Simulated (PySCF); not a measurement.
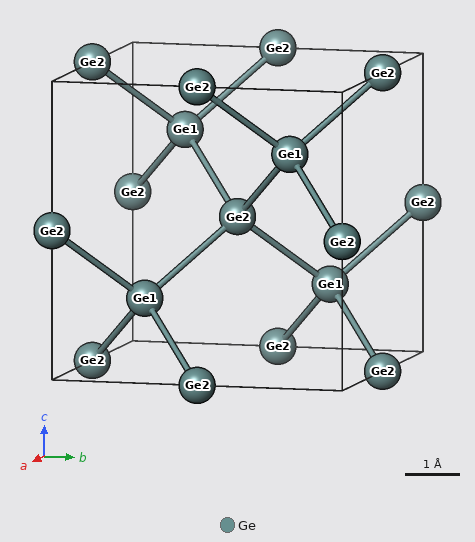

*The structure (ball-and-stick view of the cell 4 times as large as that of the calculation, set on its symmetry axes, seen slightly off an axis; atoms are numbered from 1 in the order of the input).*

Near neighbours in the crystal (not all of them lie inside the picture): Ge has 4 Ge at 2.45 Å.

**Ge: band-structure run**

- system: Ge (Fd-3m, 2 atoms in the cell)
- method: Kohn-Sham DFT of a periodic cell in Gaussian orbitals, PBEsol, DZVP-MOLOPT-GGA/GTH-GGA (UZH), no spin polarisation (PySCF 2.14.0)

The structure derives from an entry of the Crystallography Open Database.

Log:
```
Discarded 0 diffused primitive functions, 0 contracted functions
time reversal: False
k-points in IBZ                         weights
  0:  0.000000,  0.000000,  0.000000    1/8
  1:  0.500000,  0.500000,  0.000000    3/8
  2:  0.500000,  0.500000,  0.500000    4/8

******** <class 'pyscf.pbc.scf.smearing.SmearingKsymAdaptedKRKS'> ********
method = SmearingKsymAdaptedKRKS
initial guess = minao
damping factor = 0
level_shift factor = 0
DIIS = <class 'pyscf.scf.diis.CDIIS'>
diis_start_cycle = 1
diis_space = 8
diis_damp = 0
SCF conv_tol = 1e-07
SCF conv_tol_grad = None
SCF max_cycles = 60
direct_scf = True
direct_scf_tol = 1e-13

******** PBC SCF flags ********
N kpts (BZ) = 8
N kpts (IBZ) = 3
Exchange divergence treatment (exxdiv) = ewald
    madelung (= occupied orbital energy shift) = 0.21441160418963823
    Total energy shift due to Ewald probe charge = -1/2 * Nelec*madelung = -0.857646416759
DF object = <pyscf.pbc.df.fft.FFTDF object>
XC functionals = pbesol
small_rho_cutoff = 0
Uniform grid, mesh = [36 36 36]
Set gradient conv threshold to 0.000316228
nelec by numeric integration = 7.999887525029202
init E= -7.55304059740488
    sigma = 0.00183747  Optimized mu = 0.239035609432  entropy = 1.23534525763
nelec by numeric integration = 8.000000000000961
    Total E(T) = -7.72383013641833  Free energy = -7.72610004626886  E0 = -7.72496509134359
cycle= 1 E= -7.72383013641833  delta_E= -0.171  |g|= 0.0401  |ddm|= 4.21
    sigma = 0.00183747  Optimized mu = 0.224109494025  entropy = 1.2141832547
nelec by numeric integration = 8.000000000000872
    Total E(T) = -7.72440566449631  Free energy = -7.72663668980134  E0 = -7.72552117714883
cycle= 2 E= -7.72440566449631  delta_E= -0.000576  |g|= 0.0104  |ddm|= 2.52
    sigma = 0.00183747  Optimized mu = 0.227314217274  entropy = 1.24029273082
nelec by numeric integration = 8.000000000000854
    Total E(T) = -7.72441437104435  Free energy = -7.72669337172845  E0 = -7.7255538713864
cycle= 3 E= -7.72441437104435  delta_E= -8.71e-06  |g|= 0.000292  |ddm|= 0.807
    sigma = 0.00183747  Optimized mu = 0.227190755473  entropy = 1.23929828321
nelec by numeric integration = 8.00000000000086
    Total E(T) = -7.72441624275416  Free energy = -7.72669341617061  E0 = -7.72555482946238
cycle= 4 E= -7.72441624275416  delta_E= -1.87e-06  |g|= 1.54e-05  |ddm|= 0.0104
    sigma = 0.00183747  Optimized mu = 0.227184418677  entropy = 1.23933373769
nelec by numeric integration = 8.000000000000856
    Total E(T) = -7.72441617769721  Free energy = -7.72669341626019  E0 = -7.7255547969787
cycle= 5 E= -7.72441617769721  delta_E= 6.51e-08  |g|= 1.11e-06  |ddm|= 0.00109
    sigma = 0.00183747  Optimized mu = 0.227183984395  entropy = 1.23932610469
nelec by numeric integration = 8.000000000000863
    Total E(T) = -7.72441619172246  Free energy = -7.72669341626005  E0 = -7.72555480399126
Extra cycle  E= -7.72441619172246  delta_E= -1.4e-08  |g|= 1.15e-06  |ddm|= 8.4e-05
converged SCF energy = -7.72441619172246
levels (eV)
k  0.0000  0.0000  0.0000   -6.590 6.173 6.173 6.173 6.265 8.610 8.610 8.610 16.577
k  0.5000  0.5000  0.0000   -2.721 -2.721 3.009 3.009 6.616 6.616 15.941 15.941 18.753
k  0.5000  0.5000  0.5000   -4.498 -1.523 4.738 4.738 6.224 9.795 9.795 15.201 17.444
Mulliken charges [-0.  0.]
nelec by numeric integration = 8.000000000000863
k  0.0000  0.0000  0.0000     -6.590    6.173    6.173    6.173    6.265    8.610    8.610    8.610   16.577   16.577
k  0.1000  0.0000  0.1000     -6.429    4.280    5.505    5.505    8.072    8.155    9.498    9.498   15.974   16.805
k  0.2000  0.0000  0.2000     -5.949    2.388    4.496    4.496    7.317    9.100   11.148   11.148   14.924   17.497
k  0.3000  0.0000  0.3000     -5.156    0.564    3.687    3.687    6.690    8.335   12.986   12.986   15.411   18.667
k  0.4000  0.0000  0.4000     -4.070   -1.157    3.181    3.181    6.438    7.260   14.828   14.828   17.113   19.603
k  0.5000  0.0000  0.5000     -2.721   -2.721    3.009    3.009    6.616    6.616   15.941   15.941   18.753   18.753
k  0.5000  0.1250  0.6250     -2.670   -2.670    2.488    2.488    7.896    7.896   14.075   14.075   17.684   17.684
k  0.5000  0.2500  0.7500     -2.615   -2.615    2.093    2.093   10.479   10.479   10.854   10.854   17.528   17.528
k  0.3750  0.3750  0.7500     -3.179   -2.138    1.646    3.460    7.063   10.185   13.654   13.714   14.847   17.256
k  0.3125  0.3125  0.6250     -3.874   -1.404    1.581    3.982    7.548   12.213   12.371   12.528   13.801   16.124
k  0.2500  0.2500  0.5000     -4.717   -0.376    2.135    4.624    8.006   10.933   11.404   11.586   15.454   16.692
k  0.1875  0.1875  0.3750     -5.494    0.940    3.107    5.273    8.116    9.923   10.292   11.447   15.339   18.079
k  0.1250  0.1250  0.2500     -6.093    2.528    4.328    5.787    7.861    9.196    9.471   11.003   15.696   16.850
k  0.0625  0.0625  0.1250     -6.465    4.346    5.554    6.083    7.412    8.757    8.891    9.485   16.252   16.590
k  0.0000  0.0000  0.0000     -6.590    6.173    6.173    6.173    6.265    8.610    8.610    8.610   16.577   16.577
k  0.1000  0.1000  0.1000     -6.470    4.304    5.929    5.929    7.182    8.937    8.937    9.313   16.426   16.426
k  0.2000  0.2000  0.2000     -6.115    2.330    5.474    5.474    6.949    9.519    9.519   11.047   16.304   16.304
k  0.3000  0.3000  0.3000     -5.551    0.541    5.078    5.078    6.571    9.838    9.838   12.896   16.717   16.717
k  0.4000  0.4000  0.4000     -4.882   -0.885    4.824    4.824    6.313    9.839    9.839   14.476   17.944   17.944
k  0.5000  0.5000  0.5000     -4.498   -1.523    4.738    4.738    6.224    9.795    9.795   15.201   17.444   19.672
k  0.5312  0.4375  0.5312     -4.403   -1.503    3.769    4.559    7.132    9.658   10.190   14.789   16.561   18.757
k  0.5625  0.3750  0.5625     -4.117   -1.500    2.529    4.161    7.660   10.235   11.217   13.532   15.532   17.824
k  0.5938  0.3125  0.5938     -3.660   -1.702    1.743    3.755    7.362   11.479   12.276   12.565   14.910   17.187
k  0.6250  0.2500  0.6250     -3.179   -2.138    1.646    3.460    7.063   10.185   13.654   13.714   14.847   17.256
k  0.5625  0.2500  0.6875     -3.038   -2.235    1.761    2.821    8.231   10.299   12.325   12.482   16.114   17.993
k  0.5000  0.2500  0.7500     -2.615   -2.615    2.093    2.093   10.479   10.479   10.854   10.854   17.528   17.528
k  0.5000  0.3000  0.7000     -3.238   -2.015    1.788    2.691    9.643   10.019   11.609   11.778   15.838   18.466
k  0.5000  0.3500  0.6500     -3.773   -1.616    1.982    3.413    8.861    9.565   12.480   12.787   14.377   18.810
k  0.5000  0.4000  0.6000     -4.172   -1.492    2.745    4.095    8.067    9.447   11.296   13.970   15.197   18.920
k  0.5000  0.4500  0.5500     -4.417   -1.505    3.876    4.572    7.060    9.631   10.160   14.858   16.617   19.116
k  0.5000  0.5000  0.5000     -4.498   -1.523    4.738    4.738    6.224    9.795    9.795   15.201   17.444   19.672
k  0.4750  0.4750  0.5500     -4.437   -1.509    4.031    4.620    6.903    9.683   10.051   14.936   16.814   18.963
k  0.4500  0.4500  0.6000     -4.254   -1.489    2.993    4.331    7.605    9.825   10.749   14.132   15.877   18.172
k  0.4250  0.4250  0.6500     -3.953   -1.543    2.139    3.991    7.574   10.817   11.739   12.880   15.252   17.520
k  0.4000  0.4000  0.7000     -3.554   -1.782    1.668    3.684    7.291   11.302   12.505   12.835   14.819   17.123
k  0.3750  0.3750  0.7500     -3.179   -2.138    1.646    3.460    7.063   10.185   13.654   13.714   14.847   17.256
k  0.6250  0.2500  0.6250     -3.179   -2.138    1.646    3.460    7.063   10.185   13.654   13.714   14.847   17.256
k  0.5833  0.1667  0.5833     -2.898   -2.463    2.078    3.213    6.820    8.498   14.636   14.742   16.145   18.179
k  0.5417  0.0833  0.5417     -2.760   -2.656    2.675    3.061    6.668    7.183   15.527   15.591   17.553   19.091
k  0.5000  0.0000  0.5000     -2.721   -2.721    3.009    3.009    6.616    6.616   15.941   15.941   18.753   18.753
```

The run was set up as follows.

Input file:
```python
import json
import numpy as np
from pyscf.pbc import gto, scf, dft, df

cell = gto.Cell()
cell.basis = 'DZVP-MOLOPT-GGA-GTH-q4'
cell.pseudo = 'GTH-GGA-q4'
cell.fromfile('Ge.xyz')
cell.ke_cutoff = 82  # hartree
cell.exp_to_discard = 0.02
cell.precision = 1e-08
cell.space_group_symmetry = True
cell.symmorphic = False
cell.max_memory = 5040  # MB
cell.verbose = 4
cell.build()

res = {}
kpts = cell.make_kpts([2, 2, 2], space_group_symmetry=True, time_reversal_symmetry=True)
cell.space_group_symmetry = False  # the mesh holds the operations; no search on the supercells of the integral code
mf = dft.KRKS(cell, kpts, xc='pbesol')
mf = mf.multigrid_numint()
mf = mf.smearing(sigma=0.00183747, method='fermi')  # hartree
mf.conv_tol = 1e-07
mf.max_cycle = 60

mf.kernel()
res.update(converged=bool(mf.converged), e_tot=mf.e_tot, nelec=cell.nelectron, nao=cell.nao, mesh=list(map(int, cell.mesh)), a=cell.lattice_vectors().tolist(), coords=cell.atom_coords().tolist(),
           mo_energy=[np.real(x).tolist() for x in mf.mo_energy], mo_occ=[np.real(x).tolist() for x in mf.mo_occ])
res.update(e_free=mf.e_free, e_zero=mf.e_zero)
res.update(kpts=kpts.kpts_scaled_ibz.tolist(), weights=kpts.weights_ibz.tolist())
res['parts'] = {k: float(np.real(v)) for k, v in mf.scf_summary.items() if np.isscalar(v)}
json.dump(res, open('results.json', 'w'))
if not mf.converged:
    raise SystemExit('SCF not converged')

print('levels (eV)')
for i, kp in enumerate(res['kpts'][:40]):
    print('k %7.4f %7.4f %7.4f  ' % tuple(kp), ' '.join('%.3f' % (x * 27.211386) for x in res['mo_energy'][i][:9]))

mf = mf.to_khf()  # unfold to the whole mesh
kpts = mf.kpts
# Mulliken populations
dm, s = np.asarray(mf.make_rdm1()), np.asarray(mf.get_ovlp())
sites = cell.aoslice_by_atom()[:, 2:]
tot = np.einsum('kij,kji->i', dm, s).real / len(kpts)
res['mulliken'] = [cell.atom_charge(i) - tot[a0:a1].sum() for i, (a0, a1) in enumerate(sites)]
print('Mulliken charges', np.round(res['mulliken'], 5))

scaled = np.array([[0.0, 0.0, 0.0], [0.1, 0.0, 0.1], [0.2, 0.0, 0.2], [0.3, 0.0, 0.3], [0.4, 0.0, 0.4], [0.5, 0.0, 0.5], [0.5, 0.125, 0.625], [0.5, 0.25, 0.75], [0.375, 0.375, 0.75], [0.3125, 0.3125, 0.625], [0.25, 0.25, 0.5], [0.1875, 0.1875, 0.375], [0.125, 0.125, 0.25], [0.0625, 0.0625, 0.125], [0.0, 0.0, 0.0], [0.1, 0.1, 0.1], [0.2, 0.2, 0.2], [0.3, 0.3, 0.3], [0.4, 0.4, 0.4], [0.5, 0.5, 0.5], [0.53125, 0.4375, 0.53125], [0.5625, 0.375, 0.5625], [0.59375, 0.3125, 0.59375], [0.625, 0.25, 0.625], [0.5625, 0.25, 0.6875], [0.5, 0.25, 0.75], [0.5, 0.3, 0.7], [0.5, 0.35, 0.65], [0.5, 0.4, 0.6], [0.5, 0.45, 0.55], [0.5, 0.5, 0.5], [0.475, 0.475, 0.55], [0.45, 0.45, 0.6], [0.425, 0.425, 0.65], [0.4, 0.4, 0.7], [0.375, 0.375, 0.75], [0.625, 0.25, 0.625], [0.583333, 0.166667, 0.583333], [0.541667, 0.083333, 0.541667], [0.5, 0.0, 0.5]])  # GXWKGLUWLK,UX
e_kn = mf.get_bands(cell.get_abs_kpts(scaled))[0]
res.update(band_k=np.asarray(scaled).tolist(), bands=np.asarray(e_kn).real.tolist())
for kp, e in zip(scaled, np.asarray(e_kn).real):
    print('k %7.4f %7.4f %7.4f  ' % tuple(kp), ' '.join('%8.3f' % (x * 27.211386) for x in e[:10]))
res['done'] = True
json.dump(res, open('results.json', 'w'))
```

File Ge.xyz:
```
2
Lattice="0.0000000000 2.8289100000 2.8289100000 2.8289100000 0.0000000000 2.8289100000 2.8289100000 2.8289100000 0.0000000000" Properties=species:S:1:pos:R:3 pbc="T T T"
Ge     4.2433650000      4.2433650000      4.2433650000
Ge     2.8289100000      2.8289100000      2.8289100000
```

Run as:
```bash
OMP_NUM_THREADS=4 python -u run.py > log
```

Results in brief:

```csv
quantity,value
outcome,converged
space group (tolerance 0.01 Å),Fd-3m (227)
electrons treated,8
free energy,−210.2540 eV
total energy,−210.1921 eV
Fermi energy of the self-consistent step,6.182 eV
gap on the k-point mesh,0.05 eV
gap on the band path,0.05 eV
hardware,"4 threads of Intel Xeon @ 2.50GHz (Skylake/Cascade Lake), 189 GiB of memory available, shared host"
wall time,1.8 min (CPU time 6.9 min)
peak memory,0.63 GiB
```

Remarks:

Points of doubt noted for this run: coarse mesh. The k-point mesh may be coarse for a cell of this size, so the results may not be converged.
